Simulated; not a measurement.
# Energy of AlN along a shift of atoms along one path

System: AlN (Pnma, 8 atoms in the cell).
Method: DFT LDA, scalar-relativistic, plane waves, PAW, PAW set soft_1, no spin polarisation.

The 5 runs differ only in the geometry, by a shift of atoms along one path in a fixed cell. The shift s is measured from run 3: Al3 moves along the Cartesian direction (1.00, 0.00, 0.00), and Al1, Al2, Al4, N5, N6, N7 and N8 with it in fixed proportion. The structure derives from a Materials Project entry.

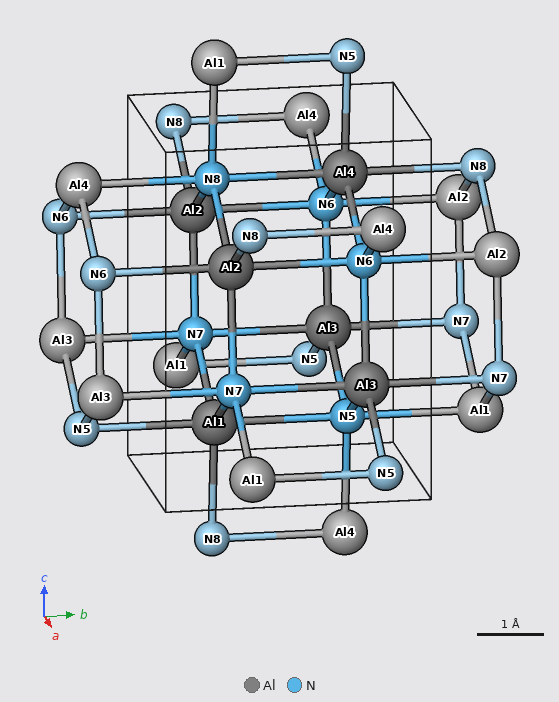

Figure 1. The structure of run 3 (ball-and-stick view of the cell of the calculation, seen slightly off an axis; neighbours outside the cell are drawn fainter; atoms are numbered from 1 in the order of the input). An atom can appear more than once, as a periodic image.

### Input of run 3
```yaml
crystal:
  lattice:
    - [-3.2758593877, 0.0, 0.0]
    - [0.0, 0.0, -4.1006874301]
    - [0.0, -5.6739548979, 0.0]
  atoms:
    - { symbol: Al, position: [0.5342505543, 0.25, 0.1666666667] }
    - { symbol: Al, position: [0.9657494457, 0.25, 0.6666666667] }
    - { symbol: Al, position: [1.0342505543, 0.75, 0.3333333333] }
    - { symbol: Al, position: [0.4657494457, 0.75, 0.8333333333] }
    - { symbol: "N", position: [0.5333279876, 0.75, 0.1666666667] }
    - { symbol: "N", position: [0.9666720124, 0.75, 0.6666666667] }
    - { symbol: "N", position: [1.0333279876, 0.25, 0.3333333333] }
    - { symbol: "N", position: [0.4666720124, 0.25, 0.8333333333] }
basis:
  ecutwfc: 520.0
kpoints:
  mp_grid: { grid: [8, 6, 4] }
hamiltonian:
  xc: lda
  pseudopotentials: { kind: paw, paw: { folder: soft_1 } }
scf:
  occupations: { method: gaussian, width: 0.05 }
output:
  forces: true
  stress: true
  eigenvalues: true
```

Command:
```bash
dft run input.yaml --threads 2 --pin off --max-ram 4096MiB --backend cpu --events-out ev --progress --plain --runs-dir out
```

Lattice vectors (Å) and fractional positions of run 3:
```
  -3.275859    0.000000    0.000000
   0.000000    0.000000   -4.100687
   0.000000   -5.673955    0.000000
Al  0.534251  0.250000  0.166667
Al  0.965749  0.250000  0.666667
Al  1.034251  0.750000  0.333333
Al  0.465749  0.750000  0.833333
N   0.533328  0.750000  0.166667
N   0.966672  0.750000  0.666667
N   1.033328  0.250000  0.333333
N   0.466672  0.250000  0.833333
```

Run 2 differs from it as follows:
```diff
-    - { symbol: Al, position: [0.5342505543, 0.25, 0.1666666667] }
-    - { symbol: Al, position: [0.9657494457, 0.25, 0.6666666667] }
-    - { symbol: Al, position: [1.0342505543, 0.75, 0.3333333333] }
-    - { symbol: Al, position: [0.4657494457, 0.75, 0.8333333333] }
-    - { symbol: "N", position: [0.5333279876, 0.75, 0.1666666667] }
-    - { symbol: "N", position: [0.9666720124, 0.75, 0.6666666667] }
-    - { symbol: "N", position: [1.0333279876, 0.25, 0.3333333333] }
-    - { symbol: "N", position: [0.4666720124, 0.25, 0.8333333333] }
+    - { symbol: Al, position: [0.5456674058, 0.25, 0.1666666667] }
+    - { symbol: Al, position: [0.9543325942, 0.25, 0.6666666667] }
+    - { symbol: Al, position: [1.0456674058, 0.75, 0.3333333333] }
+    - { symbol: Al, position: [0.4543325942, 0.75, 0.8333333333] }
+    - { symbol: "N", position: [0.5444373168, 0.75, 0.1666666667] }
+    - { symbol: "N", position: [0.9555626832, 0.75, 0.6666666667] }
+    - { symbol: "N", position: [1.0444373168, 0.25, 0.3333333333] }
+    - { symbol: "N", position: [0.4555626832, 0.25, 0.8333333333] }
```

### Results, with one run withheld

| run | shift s of Al3 (Å) | free energy per atom, from the lowest run given (meV) | pressure (GPa) | gap on the mesh (eV) | force along the path (eV/Å) |
| --- | --- | --- | --- | --- | --- |
| 1 | −0.0748 | 37.39 | −2.00 | 3.50 | 3.417 |
| 2 | −0.0374 | ? | ? | ? | ? |
| 3 | 0.0000 | 12.22 | −0.77 | 3.58 | 1.982 |
| 4 | 0.0374 | 4.55 | −0.36 | 3.60 | 1.303 |
| 5 | 0.0748 | 0.00 | −0.11 | 3.61 | 0.645 |

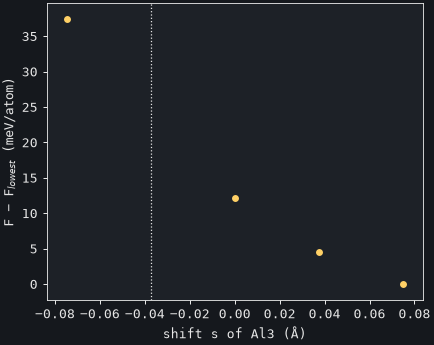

Figure 2. Free energy per atom of the runs given; the dotted line marks run 2.

What should run 2 give?

A quadratic polynomial in the coordinate, fitted to the 4 runs given, misses them by at most 0.03 meV per atom. With x = s − 0.0094, it reads F = 9.9993 − 228.13 x + 1153.5 x² (meV per atom). At run 2 it gives 23.20 meV per atom, and the run itself gives 23.12. The slope of the fit gives a force −dF/ds of 2.689 eV/Å along the path (summed over the atoms that move), and the printed forces give 2.688 eV/Å. The fit has no minimum inside this range. The gap on the mesh goes, without turning, from 3.50 eV in run 1 to 3.61 eV in run 5; run 2 has 3.54 eV. These are gaps of this functional on this mesh, which can miss the band edges; they aren't the measured gap.

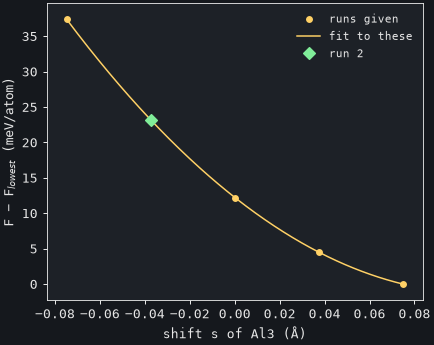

Figure 3. The fit and the withheld run.

### Output, shortened to warnings, some set-up lines, iterations and results (run 2)
```
Warning: [file] the record states the generating functional pbe (its physics header spells it `PBE`), which answers neither for hamiltonian.xc's functional nor for the lda family's — results may be inconsistent (PPs are generated against a specific XC)
Warning: [file] the record states the generating functional pbe (its physics header spells it `PBE`), which answers neither for hamiltonian.xc's functional nor for the lda family's — results may be inconsistent (PPs are generated against a specific XC)
Basis set: ecut = 520 eV, 2055 PW (Γ)
Symmetry: 8 space group operations
k-points: 60 of 192
Initial density: superposition of atomic densities (chi_scale 0.1, normalization cell, long waves kept (reshape's long-wave potential 0.00 eV rms))
[...]
SCF iter   1: F=—  HF=-3564.362333 eV  |F-HF|=—  |Δ(HF+E_count)|=         —  Δρ=1.36e-1  dr2=1.72e1  ethr=3.10e-3  ⟨swp⟩=7.3  Hψ=7568  notcnv=0  defer=1
SCF iter   2: F=—  HF=-3558.793765 eV  |F-HF|=—  |Δ(HF+E_count)|=    5.57e0  Δρ=3.44e-2  dr2=6.17e-1  ethr=3.10e-3  ⟨swp⟩=3.1  Hψ=3434  notcnv=0  defer=217
SCF iter   3: F=—  HF=-3558.552811 eV  |F-HF|=—  |Δ(HF+E_count)|=   2.41e-1  Δρ=1.30e-2  dr2=7.42e-2  ethr=1.93e-3  ⟨swp⟩=1.0  Hψ=1535  notcnv=0  defer=217
SCF iter   4: F=—  HF=-3558.522140 eV  |F-HF|=—  |Δ(HF+E_count)|=   3.07e-2  Δρ=5.35e-4  dr2=1.42e-4  ethr=2.32e-4  ⟨swp⟩=2.5  Hψ=1760  notcnv=0  defer=217
SCF iter   5: F=—  HF=-3558.522123 eV  |F-HF|=—  |Δ(HF+E_count)|=   1.73e-5  Δρ=5.46e-5  dr2=1.29e-6  ethr=4.43e-7  ⟨swp⟩=2.0  Hψ=2156  notcnv=0  defer=157
SCF iter   6: F=—  HF=-3558.522124 eV  |F-HF|=—  |Δ(HF+E_count)|=   7.05e-7  Δρ=8.06e-6  dr2=2.74e-8  ethr=3.13e-10  ⟨swp⟩=11.7  Hψ=7685  notcnv=0
SCF iter   7: F=-3558.522124 eV  HF=-3558.522124 eV  |F-HF|=7.42e-10  |Δ(HF+E_count)|=   9.45e-9  Δρ=1.39e-6  dr2=1.07e-9  ethr=8.55e-11  ⟨swp⟩=1.9  Hψ=4207  notcnv=0
SCF 1 converged in 7 iterations: F = -3558.522124 eV  dr2 = 1.07e-9
SCF converged after 7 iterations
Free energy (F): -3558.522124 eV
Harris-Foulkes:  -3558.522124 eV  (|F-HF|=7.42e-10)
Internal energy: -3558.522124 eV  (E = F + TS)
E sigma→0 (E₀):  -3558.522124 eV
Fermi energy:    10.930556 eV
--- Per-component energies (eV) ---
  E_band       = 86.150579
  E_kinetic    = 634.023117
  E_local      = -795.887341  (includes V_loc(G=0)·N_el)
  E_nonlocal   = 184.349446
  E_hartree    = 298.075774
  E_xc         = -395.041448
  E_vxc        = -430.833211  (∫ρ·V_xc dr)
  E_paw        = -2257.859262  (= ΣΔE_a)
  E_vpaw       = -101.653054  (= ΣTr[D̂ρ^β])
  E_aug_tail   = -0.000172  (compensation charges beyond the density's cutoff)
  E_ewald      = -1226.725280
  E_core_change = 0.543042  (= ΣΔE_core)
  E_smearing   = -0.000000  (= −TS)
  E_closure    = 0.000000  (closes the sum)
  Σ components = -3558.522124   (vs F -3558.522124, Δ=0.00e0)
--- Forces (eV/Å), atoms counted from 1 ---
  atom   1  Al     0.44140658     0.20301356     0.00000000
  atom   2  Al    -0.44140658     0.20301356     0.00000000
  atom   3  Al     0.44140658    -0.20301356     0.00000000
  atom   4  Al    -0.44140658    -0.20301356     0.00000000
  atom   5  N      0.23692209     0.25088673     0.00000000
  atom   6  N     -0.23692209     0.25088673     0.00000000
  atom   7  N      0.23692209    -0.25088673     0.00000000
  atom   8  N     -0.23692209    -0.25088673     0.00000000
  max |Σ_I F_I| component: 2.50e-16 eV/Å
--- Stress (GPa, compression-positive) ---
       -1.558281       0.000000       0.000000
        0.000000      -0.772373       0.000000
        0.000000       0.000000      -1.640398
  P = ⅓ Tr σ = -1.3237 GPa (-13.237 kbar)
```

Warnings of the run: the PAW datasets were made with another functional.

Cost: 5 timed runs behind this (LDA single point; inputs of 8 atoms) took 8 to 9.4 s of wall time each (median 9 s), on 2 threads of Arm Neoverse N1. The hosts were shared, and the program was a development build.
